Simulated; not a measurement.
# CrAgS2: geometry relaxation (part 1 of 2)

System: CrAgS2 (R3m, 8 atoms in the cell).
Method: DFT PBE, scalar-relativistic, plane waves, PAW, spin-polarised.

The structure derives from an entry of the Crystallography Open Database. Figures and captions count atoms from 1; the log counts them from 0 in places.

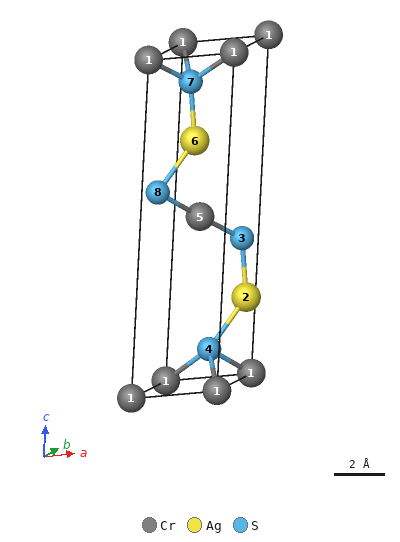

*The structure as given in the input (ball-and-stick view of the reduced cell, seen slightly off an axis; atoms are numbered from 1 in the order of the input).*

Near neighbours in the crystal (not all of them lie inside the picture): Cr has 6 S at 2.37 to 2.43 Å; Ag has 4 S at 2.44 to 2.71 Å; S has 1 Ag at 2.44 Å and 3 Cr at 2.37 Å; S has 3 Ag at 2.71 Å and 3 Cr at 2.43 Å.

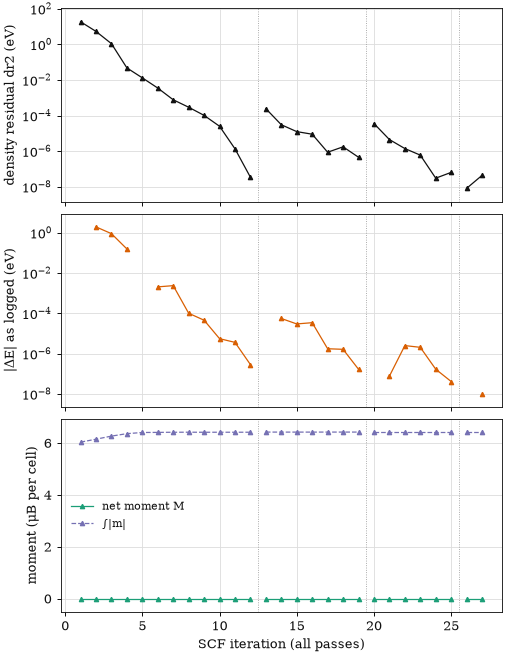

*Convergence of the self-consistent field: density residual dr2, size of the energy change and magnetic moment against the SCF iteration. The dotted lines part the SCF passes of the relaxation: geometry steps, rejected trials and re-solves on a re-selected basis.*

The passes take 12, 7, 6 and 2 iterations. The net moment stays at 0.0 μB per cell.

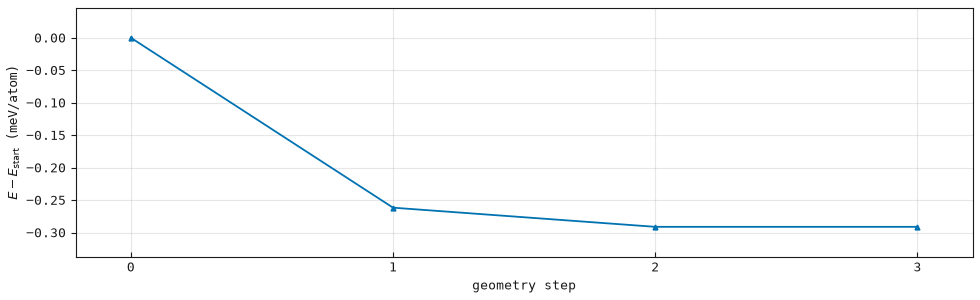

*Progress of the relaxation, step by step (the first geometry is step 0 here and step 1 in the log).*

The largest moves, 0.009 Å, are those of S3 and S7. By element the largest moves are S 0.009 Å, Ag 0.008 Å, Cr 0.002 Å. The cell stays as it was. Among the contacts that change: Ag2–S3 2.440 → 2.422 Å. The space group stays R3m (No. 160). The energy falls by 0.3 meV per atom in 3 geometry steps. The largest force component goes from 0.15 to 0.006 eV/Å. (Atoms are counted from 1 in the order of the input.)

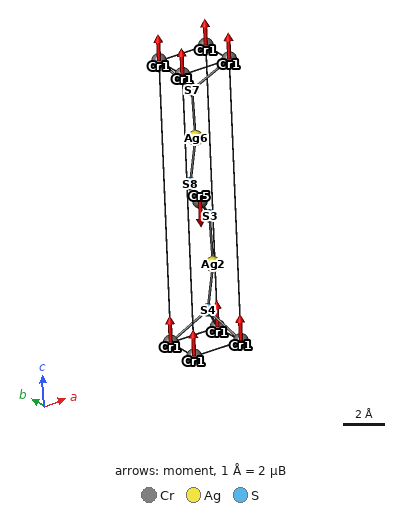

*Magnetic moments of the sites as red arrows (ball-and-stick view of the reduced cell, seen slightly off an axis; atoms are numbered from 1 in the order of the input); small moments hardly show. The run is collinear, so the axis drawn is arbitrary.*

Site moments: Cr1 (2.63 μB); Cr5 (−2.63 μB); S7 (−0.06 μB); S3 (0.06 μB). They are counted near the atoms and needn't add up to the moment of the cell.

The input and output of the run follow.

Input file
```yaml
crystal:
  lattice:
    - [1.7487, -1.0096124158, 13.654]
    - [0.0, 2.0192248314, 13.654]
    - [-1.7487, -1.0096124158, 13.654]
  atoms:
    - { symbol: Cr, position: [0.0003628461, 0.0003628461, 0.0003628461], spin: 2.92 }
    - { symbol: Ag, position: [0.0771321347, 0.0771321347, 0.0771321347] }
    - { symbol: S, position: [0.1366965671, 0.1366965671, 0.1366965671] }
    - { symbol: S, position: [0.3665084522, 0.3665084522, 0.3665084522] }
    - { symbol: Cr, position: [0.5003628459, 0.5003628459, 0.5003628459], spin: -2.92 }
    - { symbol: Ag, position: [0.5771321347, 0.5771321347, 0.5771321347] }
    - { symbol: S, position: [0.6366965672, 0.6366965672, 0.6366965672] }
    - { symbol: S, position: [0.8665084521, 0.8665084521, 0.8665084521] }
basis:
  ecutwfc: 420
  ecutrho_ratio: 4
kpoints:
  mp_grid: { grid: [8, 8, 8] }
hamiltonian:
  xc: pbe
scf:
  occupations: { method: gaussian, width: 0.05 }
output:
  forces: true
  stress: true
  eigenvalues: true
  populations: true
  efg:
    contact_densities: true
    quadrupole_moments_barn: { S: -0.0694, Cr: -0.15 }
magnetization:
  spin_polarized: true
relax:
  f_tol: 0.01
  max_steps: 40
```

Command:
```bash
dft run input.yaml --threads 4 --pin off --max-ram 10240MiB --backend cpu --events-out ev --progress --plain --runs-dir out
```

Output
```
Warning: output.stress: scf.convergence.dr2_threshold = 1e-7 eV (the SCF's general default) is looser than the 8e-10 eV advised for a printed stress (1e-10 eV for each atom of the cell: 8). What an SCF threshold leaves in a stress goes as its square root, and in the free energy as the threshold itself, and one threshold admits the most on a small cell: of the crystals measured, under no hybrid functional and no lock of the moments, on runs that ended without the residual-converged pass, on stresses that held no estimate of that error, the worst erred by over 100 MPa in a component at 1e-7 eV an atom and by under 5 at 1e-10. Every solve of this run answers to scf.convergence.dr2_threshold, and the tensor of one is reported: a single SCF on the reported geometry and on this run's grids (its basis.xc_grid and basis.ecutrho_ratio typed), with scf.convergence.dr2_threshold at 8e-10 eV or tighter, prints it and tightens no other solve. Else set scf.convergence.dr2_threshold to 8e-10 eV or tighter. The threshold is an SCF's pass mark: one that does not reach it within its budget of iterations ends unconverged, or closes short of it on a stop that the run arms, and scf.convergence.dr2_threshold's page says what that costs each kind of run
basis.fft_grid_basis auto: the FFT boxes are laid along the combinations [[1, 0, -1], [0, 1, -1], [0, 0, 1]] of the cell's own vectors, 3.497, 3.497 and 13.802 Å long. The dense box has 24×24×96 points. Along the cell's own vectors, as sized, it would have 96×96×96, 16.00 times as many. Of the 6 symmetry operations that the crystal satisfies within crystal.symmetry.tolerance (time reversal apart; of a slab, those that keep its plane) the dense box along the cell's own vectors carries 6, and the one as laid loses 4 of those. basis.fft_grid_basis: typed keeps the cell's own vectors: state it where this run's energies or levels are differenced outside the engine with another run's, or held beside a run that keeps those vectors.
Ag: output.efg is read without spin–orbit coupling, which moves field gradients at and beside such atoms by some per cent and up to a factor of two; PAW files take it under magnetization.noncollinear and magnetization.spin_orbit
Engine: dft, x86_64-unknown-linux-gnu
Pseudopotentials: kind: paw
Pseudopotential: Cr, paw, valence charge 14, recommended cutoff 420 eV (normal), Cr.paw
Pseudopotential: Ag, paw, valence charge 19, recommended cutoff 420 eV (normal), Ag.paw
Pseudopotential: S, paw, valence charge 6, recommended cutoff 420 eV (normal), S.paw
Functional definition: PBE
  parameter kappa = 0.804
  parameter beta = 0.06672455060314922
  exchange = pbe_x(kappa = kappa, mu = beta*pi^2/3)
  correlation = pbe_c(beta = beta)
Crystal: 8 atoms, lattice volume = 144.638 Å³
Basis set: ecut = 420 eV, 2811 PW (Γ), FFT grids on a1−a3, a2−a3, a3, exchange–correlation on 48×48×192 points (8 copies of the dense FFT grid, shifted against one another)
Bands: 58, of which v1, the nominal top of the filled ones, is band 45 counted from 1 (44 counted from 0)
Symmetry: 6 space group operations
Space group: R3m (ITA 160), of the structure as read, at distance tolerance 5.2e-5 Å
Magnetic group: BNS 160.68 (UNI 1298), of the structure as read, at distance tolerance 5.2e-5 Å
k-points: 65 of 512 (time reversal used)
Non-local potential: Cr, projectors of the file, l = 0: 3, l = 1: 2, l = 2: 3, l = 3: 1
Non-local potential: Ag, projectors of the file, l = 0: 3, l = 1: 2, l = 2: 2, l = 3: 1
Non-local potential: S, projectors of the file, l = 0: 2, l = 1: 2, l = 2: 2
PAW form: soft (Blöchl's): semilocal exchange-correlation on the pseudo side does not see the compensation charge
PAW one-centre angular grid: Cr, 590 points (default); XC on 64 Gauss nodes
PAW one-centre angular grid: Ag, 590 points (default); XC on 64 Gauss nodes
PAW one-centre angular grid: S, 110 points (default); XC on 64 Gauss nodes
Initial density: superposition of atomic densities (chi_scale 0.1, normalization cell, long waves kept (reshape's long-wave potential 0.19 eV rms))
Starting moments: Σ|m| = 5.84 μB on 2 of 8 sites
Starting magnetic order: antiferromagnet; a translation exchanges its spin sublattices: spin-degenerate at every k-point
Initial wavefunctions: pseudopotential atomic-orbital guess
Functional: x = pbe(κ = 0.804, μ = 0.2195149727645171), c = pbe(β = 0.06672455060314922)
WARN: the translation (0.5, 0.5, 0.5) carries every atom to within crystal.symmetry.tolerance of an atom of its element with the starting moment reversed, but both spin channels are solved: site 0 translated lies 3.46e-10 (fractional; 8.19e-9 Å) from site 4 (counted from 0 in this solve's list of atoms, which can differ from the deck's where the deck declares a space group, asks for a supercell or sets defects), and one channel is solved only where every such distance is under 5.68e-14 (fractional). A two-channel solve makes about twice the Hamiltonian applications of a one-channel solve. Where the deck types every atom, coordinates typed digit for digit as the partner's plus the translation, between 0 and 1 (0.2553 and 0.7553), lie under that distance; relaxed ones, or ones converted from Cartesian, may not. crystal.symmetry.spin_inversion_symmetry: false solves both channels without this notice (see the input reference for what else it changes)
SCF iter   1: F=—  HF=-25551.714247 eV  |F-HF|=—  |Δ(HF+E_count)|=         —  Δρ=3.54e-2 (↑3.54e-2 ↓3.54e-2)  dr2=1.86e1  dr2_m=4.23e-1  M=0.000 μB ∫|m|=6.034 μB  β_m=0.30  ethr=3.10e-3  ⟨swp⟩=5.7  Hψ=27875  notcnv=0  defer=48
Mixer restart at iter 1: flushing history
preconditioner: auto → Resta (q_TF=auto, 2.521 Å⁻¹)  ε∞=10.5  [insulator: Δε(μ)=0.423 eV  Ē_g=7.619 eV  σ=0.050 eV  W_gap=1.00  n_scr=46 (ndim 8)  ℏωp=23.5 eV  f_vac=0.001  D(μ)=0.00/eV (n_scr^D=0)  ε∞_Penn≈10.5]
spin=Collinear: Resta preconditioning applied to the charge; magnetization (m = ρ↑ − ρ↓) channel mixes plain (no charge-response kernel on spin).
SCF iter   2: F=—  HF=-25549.759392 eV  |F-HF|=—  |Δ(HF+E_count)|=    1.95e0  Δρ=2.06e-2 (↑2.05e-2 ↓2.06e-2)  dr2=5.33e0  dr2_m=2.52e-1  M=0.000 μB ∫|m|=6.148 μB  β_m=0.43  ethr=3.10e-3  ⟨swp⟩=2.5  Hψ=11588  notcnv=0  defer=678
SCF iter   3: F=—  HF=-25548.858386 eV  |F-HF|=—  |Δ(HF+E_count)|=   9.01e-1  Δρ=1.01e-2 (↑1.01e-2 ↓1.01e-2)  dr2=1.09e0  dr2_m=7.26e-2  M=0.000 μB ∫|m|=6.267 μB  β_m=0.52  ethr=3.10e-3  ⟨swp⟩=2.1  Hψ=10358  notcnv=0  defer=630
SCF iter   4: F=—  HF=-25548.701138 eV  |F-HF|=—  |Δ(HF+E_count)|=   1.57e-1  Δρ=2.66e-3 (↑2.66e-3 ↓2.66e-3)  dr2=4.74e-2  dr2_m=1.03e-3  M=0.000 μB ∫|m|=6.361 μB  β_m=0.61  ethr=1.21e-3  ⟨swp⟩=2.5  Hψ=10983  notcnv=0  defer=630
SCF iter   5: F=—  HF=-25548.703625 eV  |F-HF|=—  |Δ(HF+E_count)|=         —  Δρ=1.65e-3 (↑1.65e-3 ↓1.65e-3)  dr2=1.31e-2  dr2_m=1.55e-3  M=0.000 μB ∫|m|=6.406 μB  β_m=0.61  ethr=5.26e-5  ⟨swp⟩=2.7  Hψ=12977  notcnv=0  defer=602
Mixer restart at iter 5: flushing history
SCF iter   6: F=—  HF=-25548.705682 eV  |F-HF|=—  |Δ(HF+E_count)|=   2.06e-3  Δρ=8.43e-4 (↑8.43e-4 ↓8.43e-4)  dr2=3.50e-3  dr2_m=3.83e-4  M=0.000 μB ∫|m|=6.410 μB  β_m=0.80  ethr=1.45e-5  ⟨swp⟩=2.9  Hψ=10556  notcnv=0  defer=602
SCF iter   7: F=—  HF=-25548.708047 eV  |F-HF|=—  |Δ(HF+E_count)|=   2.37e-3  Δρ=3.09e-4 (↑3.09e-4 ↓3.09e-4)  dr2=7.69e-4  dr2_m=2.96e-6  M=0.000 μB ∫|m|=6.415 μB  β_m=0.81  ethr=3.89e-6  ⟨swp⟩=2.1  Hψ=11656  notcnv=0  defer=602
SCF iter   8: F=—  HF=-25548.708148 eV  |F-HF|=—  |Δ(HF+E_count)|=   1.01e-4  Δρ=1.68e-4 (↑1.68e-4 ↓1.68e-4)  dr2=2.93e-4  dr2_m=3.98e-7  M=0.000 μB ∫|m|=6.417 μB  β_m=0.89  ethr=8.54e-7  ⟨swp⟩=2.1  Hψ=12249  notcnv=0  defer=602
SCF iter   9: F=—  HF=-25548.708193 eV  |F-HF|=—  |Δ(HF+E_count)|=   4.56e-5  Δρ=1.58e-4 (↑1.58e-4 ↓1.58e-4)  dr2=1.02e-4  dr2_m=7.46e-6  M=0.000 μB ∫|m|=6.415 μB  β_m=0.73  ethr=3.26e-7  ⟨swp⟩=2.0  Hψ=10762  notcnv=0  defer=602
SCF iter  10: F=—  HF=-25548.708188 eV  |F-HF|=—  |Δ(HF+E_count)|=   5.54e-6  Δρ=6.57e-5 (↑6.57e-5 ↓6.57e-5)  dr2=2.50e-5  dr2_m=8.06e-7  M=0.000 μB ∫|m|=6.416 μB  β_m=0.87  ethr=1.13e-7  ⟨swp⟩=2.4  Hψ=10208  notcnv=0  defer=602
SCF iter  11: F=—  HF=-25548.708192 eV  |F-HF|=—  |Δ(HF+E_count)|=   3.63e-6  Δρ=1.45e-5 (↑1.45e-5 ↓1.45e-5)  dr2=1.35e-6  dr2_m=3.16e-8  M=0.000 μB ∫|m|=6.416 μB  β_m=0.92  ethr=2.78e-8  ⟨swp⟩=2.3  Hψ=10316  notcnv=0  defer=602
SCF iter  12: F=-25548.708192 eV  HF=-25548.708192 eV  |F-HF|=1.28e-8  |Δ(HF+E_count)|=   2.86e-7  Δρ=2.05e-6 (↑2.04e-6 ↓2.05e-6)  dr2=3.41e-8  dr2_m=4.42e-10  M=0.000 μB ∫|m|=6.416 μB  ethr=1.50e-9  ⟨swp⟩=10.2  Hψ=31065  notcnv=0
SCF 1 converged in 12 iterations: F = -25548.708192 eV  dr2 = 3.41e-8
  greatest PAW one-centre occupation: 1.000 electrons in one spin orbital (limit 2), on the Ag atom at site 1 (counted from 0), in its partial waves of l = 0
relax step   1: F+E_penalty+E_count = -25548.70819181 eV  Δ(F+E_penalty+E_count) = +0.000e0 eV  max|allowed force component| = 1.521e-1 eV/Å  Δτ_max = 0.0000 Å  (12 SCF iters, dr2 threshold 2.50e-6 eV, accepted)
Initial density: handed on by an earlier stage of this run
Starting moments: Σ|m| = 5.84 μB on 2 of 8 sites; this step starts from the density that it was given
Initial wavefunctions: those handed on with the density
the translation (0.5, 0.5, 0.5) carries every atom to within crystal.symmetry.tolerance of an atom of its element with the starting moment reversed, but both spin channels are solved: site 4 translated lies 1.81e-9 (fractional; 4.28e-8 Å) from site 0 (counted from 0 in this solve's list of atoms, which can differ from the deck's where the deck declares a space group, asks for a supercell or sets defects), and one channel is solved only where every such distance is under 5.68e-14 (fractional). A two-channel solve makes about twice the Hamiltonian applications of a one-channel solve. Where the deck types every atom, coordinates typed digit for digit as the partner's plus the translation, between 0 and 1 (0.2553 and 0.7553), lie under that distance; relaxed ones, or ones converted from Cartesian, may not. crystal.symmetry.spin_inversion_symmetry: false solves both channels without this notice (see the input reference for what else it changes)
iter 1 solved again at ethr=2.55e-7 eV; its pass at ethr=3.10e-3 eV (dr2=2.30e-4 eV) is discarded
SCF iter   1: F=—  HF=-25548.710275 eV  |F-HF|=—  |Δ(HF+E_count)|=         —  Δρ=2.83e-4 (↑2.83e-4 ↓2.83e-4)  dr2=2.43e-4  dr2_m=4.24e-5  M=0.000 μB ∫|m|=6.422 μB  β_m=0.65  ethr=2.55e-7  ⟨swp⟩=2.2  Hψ=21594  notcnv=0  defer=602
preconditioner: auto → Resta (q_TF=auto, 2.521 Å⁻¹)  ε∞=9.2  [insulator: Δε(μ)=0.984 eV  Ē_g=8.201 eV  σ=0.050 eV  W_gap=1.00  n_scr=46 (ndim 8)  ℏωp=23.5 eV  f_vac=0.012  D(μ)=0.00/eV (n_scr^D=0)  ε∞_Penn≈9.2]
spin=Collinear: Resta preconditioning applied to the charge; magnetization (m = ρ↑ − ρ↓) channel mixes plain (no charge-response kernel on spin).
SCF iter   2: F=—  HF=-25548.710219 eV  |F-HF|=—  |Δ(HF+E_count)|=   5.55e-5  Δρ=1.09e-4 (↑1.09e-4 ↓1.09e-4)  dr2=3.04e-5  dr2_m=2.72e-6  M=0.000 μB ∫|m|=6.421 μB  β_m=0.47  ethr=2.55e-7  ⟨swp⟩=2.0  Hψ=11416  notcnv=0  defer=602
SCF iter   3: F=—  HF=-25548.710249 eV  |F-HF|=—  |Δ(HF+E_count)|=   2.98e-5  Δρ=6.40e-5 (↑6.40e-5 ↓6.40e-5)  dr2=1.25e-5  dr2_m=1.45e-6  M=0.000 μB ∫|m|=6.421 μB  β_m=0.74  ethr=3.38e-8  ⟨swp⟩=2.0  Hψ=12040  notcnv=0  defer=602
SCF iter   4: F=—  HF=-25548.710283 eV  |F-HF|=—  |Δ(HF+E_count)|=   3.44e-5  Δρ=2.65e-5 (↑2.65e-5 ↓2.65e-5)  dr2=8.94e-6  dr2_m=4.47e-8  M=0.000 μB ∫|m|=6.421 μB  β_m=0.87  ethr=1.39e-8  ⟨swp⟩=2.0  Hψ=12090  notcnv=0  defer=602
SCF iter   5: F=—  HF=-25548.710285 eV  |F-HF|=—  |Δ(HF+E_count)|=   1.75e-6  Δρ=1.82e-5 (↑1.82e-5 ↓1.82e-5)  dr2=8.69e-7  dr2_m=1.42e-7  M=0.000 μB ∫|m|=6.422 μB  β_m=0.93  ethr=9.93e-9  ⟨swp⟩=2.1  Hψ=12728  notcnv=0  defer=602
SCF iter   6: F=—  HF=-25548.710287 eV  |F-HF|=—  |Δ(HF+E_count)|=   1.64e-6  Δρ=1.45e-5 (↑1.44e-5 ↓1.45e-5)  dr2=1.75e-6  dr2_m=6.80e-9  M=0.000 μB ∫|m|=6.422 μB  β_m=0.87  ethr=9.66e-10  ⟨swp⟩=2.0  Hψ=13130  notcnv=0  defer=602
SCF iter   7: F=-25548.710286 eV  HF=-25548.710286 eV  |F-HF|=4.27e-7  |Δ(HF+E_count)|=   1.68e-7  Δρ=7.60e-6 (↑7.60e-6 ↓7.60e-6)  dr2=4.54e-7  dr2_m=3.40e-9  M=0.000 μB ∫|m|=6.422 μB  ethr=9.66e-10  ⟨swp⟩=7.1  Hψ=26234  notcnv=0
SCF 2 converged in 7 iterations: F = -25548.710286 eV  dr2 = 4.54e-7
  greatest PAW one-centre occupation: 1.000 electrons in one spin orbital (limit 2), on the Ag atom at site 5 (counted from 0), in its partial waves of l = 0
```

Cost: the PBE relaxation behind this (8 atoms in its input) took 2.3 min of wall time on 4 threads of Intel Xeon Platinum 8259CL (Skylake/Cascade Lake), with a peak memory of 1.2 GiB. The host was shared, so the time is rough. The program was a development build.
